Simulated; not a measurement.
Run report: GaP, single-point calculation (part 3 of 3)

Continued. System: GaP (slab, 8 atoms in the cell). Method: DFT PBE, scalar-relativistic, plane waves, PAW, spin-polarised; cutoff 420 eV, 9×9×1 k-mesh, Gaussian smearing of 0.05 eV, collinear spins. The structure derives from a Materials Project entry. It belongs to a series of runs on one base structure; here: spin: collinear.

Geometry of the input (Å; fractional positions):
```
3.8811  0.0000  0.0000
-1.9405  3.3611  0.0000
0.0000  0.0000  25.3957
P  0.3333  0.6667  0.2953
Ga 0.6667  0.3333  0.3270
P  0.6667  0.3333  0.4212
Ga 0.3333  0.6667  0.4529
P  0.3333  0.6667  0.5471
Ga 0.6667  0.3333  0.5788
P  0.6667  0.3333  0.6730
Ga 0.3333  0.6667  0.7047
```

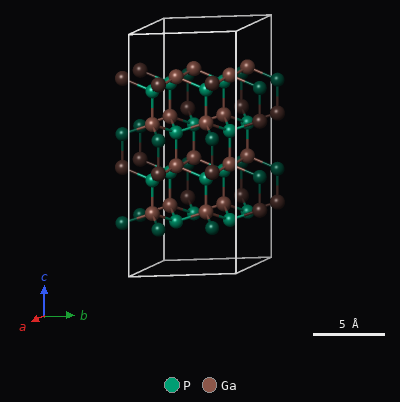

**Figure 1.** The structure as given in the input (ball-and-stick view of the 2 × 2 repeat of the cell, with the vacuum cut short, seen slightly off an axis; neighbours outside the cell are drawn fainter). An atom can appear more than once, as a periodic image.

### Output, continued
```
WARN: The output density's exchange-correlation potential varies sharply where the density is thin. Do not read a vacuum level from v_tot or v_xc, or from such a field of the output density. On a cell that repeats whose density bears no net charge and no dipole along the vacuum's axis use v_es (v_loc + v_h of the components); under efield.dipole_correction with no amplitude use v_es + v_field, which holds any external_charges[].barrier, or the levels of the report's work_function block, which leave it out; under a non-zero efield.amplitude the vacuum is tilted and has no level; on a cell that repeats and bears such a dipole with no correction it is tilted too, and efield.dipole_correction with no amplitude gives each side of its ramp a level where efield: is served; in a cell that repeats whose density bears a net charge (total_charge, or a fill off its count) it is curved and has none; of a slab under crystal.periodic whose density bears no net charge use v_es, which has a level on each side, short of where the two are joined; of another it falls or rises all the way out and has none; of a slab beside external_charges read slab_vacuum_level instead, which it has where they leave it neutral. The grid or the basis barely resolves most such structure, and the values can differ between equally converged runs; as a rule a tighter scf.convergence.dr2_threshold does not remove it. Where the density itself ripples (under the LDA too) a higher basis.ecutwfc lessens it. The files hold the spikes' plane waves up to the density's cutoff. Files: v_tot_of_output_density and the like, and their columns of v_z.tsv (output.write_potential); v_xc_of_output_density and the like, and their columns of v_comp_z.tsv (output.write_potential_components). Measured: with its Gaussian average of σ = 0.25 Å subtracted twice, the exchange-correlation potential is over 0.1 eV at 110 of the grid points where the equally averaged density (valence and model cores) is under 1e-3 e/Å³, and 0.716 eV at the most among them, at an averaged density of 1.2e-8 e/Å³. The input density's (outcome.potential() and, of a run that writes arrays, v_tot and v_xc) is over 0.1 eV, so measured, at 11 points of its own thin density, 0.118 eV at the most. See output.write_potential in the manual, Limitations
SCF converged after 31 iterations
Magnetization: -0.0753 μB (35.9624 up, 36.0376 down)
Absolute magnetization: 1.1524 μB (∫|ρ↑−ρ↓|, with the PAW one-centre terms)
Spin contamination: 0.4467 ħ² per cell (⟨S²⟩ above its minimum at these occupations)
Per-site moments (μB) at R_I (Å): [(0.19889797587090188, 0.9821465189227069), (0.009458234479035528, 0.9821465189227069), (0.04642016224167102, 0.9821465189227071), (0.0012300140674727793, 0.9821465189227071), (-0.004957241918228423, 0.9821465189227071), (-0.015310179060712128, 0.9821465189227071), (-0.06044703411790638, 0.9821465189227065), (-0.1139606798284783, 0.9821465189227065)]
Free energy (F): -18155.813531 eV
Harris-Foulkes:  -18155.813531 eV  (|F-HF|=1.90e-9)
Internal energy: -18155.806905 eV  (E = F + TS)
E sigma→0 (E₀):  -18155.810218 eV
Entropy (-TS):   -0.006626 eV (-0.828 meV/atom)
Fermi energy:    1.097065 eV
Dipole field:    D = 0.080773 V/Å  (p = 0.147879 e·Å, saw-weighted, corrected)
Work function:   Φ+ = 3.8247 eV   Φ− = 5.8760 eV
Levels:          The Fermi level and band energies are counted from a zero that moves with the ramp; work functions are not
--- Per-component energies (eV) ---
  E_band       = -672.395787
  E_kinetic    = 738.650646
  E_local      = -47966.735582  (includes V_loc(G=0)·N_el)
  E_nonlocal   = 1833.665133
  E_hartree    = 23433.592184
  E_xc         = -519.345472
  E_vxc        = -470.846396  (∫ρ·V_xc dr)
  E_paw        = -10231.728283  (= ΣΔE_a)
  E_vpaw       = -1673.286723  (= ΣTr[D̂ρ^β])
  E_aug_tail   = -0.000406  (compensation charges beyond the density's cutoff)
  E_efield     = 0.005972  (sawtooth field / dipole correction)
  E_vefield    = -1.028399  (∫n·V_field dr)
  E_ewald      = 14556.088903
  E_smearing   = -0.006626  (= −TS)
  E_closure    = 0.000000  (closes the sum)
  Σ components = -18155.813531   (vs F -18155.813531, Δ=0.00e0)
--- Forces (eV/Å), atoms counted from 1 ---
  atom   1  P      0.00000000    -0.00000000     0.19943827
  atom   2  Ga    -0.00000000     0.00000000    -0.53890587
  atom   3  P      0.00000000     0.00000000     0.45488135
  atom   4  Ga    -0.00000000    -0.00000000    -0.30233120
  atom   5  P      0.00000000    -0.00000000     0.30443371
  atom   6  Ga    -0.00000000     0.00000000    -0.42949573
  atom   7  P      0.00000000     0.00000000     0.67402198
  atom   8  Ga    -0.00000000    -0.00000000    -0.36205249
  max |Σ_I F_I| component: 9.97e-6 eV/Å
--- Stress (GPa, compression-positive) ---
       -0.255851       0.000000      -0.000000
        0.000000      -0.255851      -0.000000
       -0.000000       0.000000       0.660760
  P = ⅓ Tr σ = 0.0497 GPa (0.497 kbar)
--- Band table (eV; the first three rows and the last of 24) ---
  k-point 0 ↑: bands = ["-14.0573", "-14.0101", "-14.0101", "-14.0090", "-13.9453", "-13.9453", "-13.9407", "-13.9407", "-13.8768", "-13.8768", "-13.6292", "-13.5567", "-13.5567", "-13.4865", "-13.4865", "-13.0612", "-12.9771", "-12.9771", "-12.9064", "-12.9064", "-11.4838", "-10.8717", "-10.2353", "-9.3804", "-5.2133", "-3.6843", "-1.8229", "-0.3823", "-0.3823", "0.0845", "0.0845", "0.3471", "0.5258", "0.5258", "1.2656", "1.2656", "1.7468", "2.1527", "2.7824", "3.4079", "3.6101", "4.5911", "4.5911", "5.0673", "5.1874", "5.1874"]
  k-point 1 ↑: bands = ["-14.0645", "-14.0082", "-14.0075", "-14.0050", "-13.9494", "-13.9430", "-13.9425", "-13.9382", "-13.8788", "-13.8754", "-13.6266", "-13.5618", "-13.5531", "-13.4885", "-13.4855", "-13.0577", "-12.9822", "-12.9735", "-12.9083", "-12.9053", "-11.3496", "-10.7427", "-10.1125", "-9.2582", "-5.1592", "-3.6824", "-1.9783", "-1.2926", "-0.7349", "-0.6151", "-0.5960", "-0.1300", "0.2875", "0.3274", "0.7273", "1.0640", "1.8019", "2.9002", "3.4554", "3.9847", "4.1641", "4.5304", "4.9327", "5.0203", "5.2592", "5.5805"]
  k-point 2 ↑: bands = ["-14.0817", "-14.0075", "-14.0020", "-13.9978", "-13.9559", "-13.9459", "-13.9358", "-13.9314", "-13.8835", "-13.8708", "-13.6248", "-13.5700", "-13.5450", "-13.4934", "-13.4817", "-13.0518", "-12.9924", "-12.9655", "-12.9130", "-12.9013", "-10.9626", "-10.3725", "-9.7640", "-8.9104", "-5.1176", "-3.9389", "-2.9025", "-2.4955", "-2.0215", "-1.5763", "-1.0913", "-0.6222", "-0.5818", "-0.1018", "0.6308", "0.7195", "1.6383", "2.9775", "3.4265", "3.9628", "4.3820", "5.1518", "5.2634", "5.5952", "5.7580", "5.9251"]
  k-point 11 ↓: bands = ["-14.1485", "-14.0529", "-14.0436", "-14.0285", "-13.9841", "-13.9611", "-13.9589", "-13.9374", "-13.8868", "-13.8742", "-13.6305", "-13.5669", "-13.5392", "-13.4896", "-13.4808", "-13.0327", "-12.9885", "-12.9556", "-12.9041", "-12.8936", "-9.3602", "-9.0559", "-8.6139", "-7.4264", "-5.9156", "-5.6980", "-5.2433", "-4.6238", "-3.6933", "-3.0706", "-2.4627", "-1.9936", "-1.6501", "-1.6132", "-0.8594", "0.9251", "1.2443", "3.4874", "3.7946", "4.6615", "4.8657", "5.4799", "6.3896", "6.4758", "6.8604", "7.2961"]
--- Löwdin populations: 8 sites ---
  site symbol       q [e]    m [muB]
     0      P      4.9893     0.4311
     1     Ga     12.9619    -0.0088
     2      P      4.9940     0.0861
     3     Ga     12.9401    -0.0027
     4      P      5.0008    -0.0096
     5     Ga     12.9425    -0.0482
     6      P      4.9981    -0.0763
     7     Ga     12.9252    -0.4365
  spilling = 0.003446 (of n_electrons = 72.000000)
```

### Summary

- outcome: converged
- electrons treated: 72
- free energy: −18155.8135 eV
- work function, top face: 3.82 eV
- work function, bottom face: 5.88 eV
- Fermi energy: 1.097 eV
- gap on the k-point mesh: none (metallic)
- net moment of the cell: −0.08 μB
- integrated absolute moment: 1.15 μB
- work function (upper face): 3.82 eV
- largest force (length of the vector): 0.674 eV/Å
- hardware: 1 thread of AMD EPYC (Zen 3), 189 GiB of memory available, shared host
- wall time: 3.2 min
- peak memory: 0.72 GiB

### Notes

Notes on the run: starting moments were lost or changed; the exchange-correlation potential is rough where the density is thin.
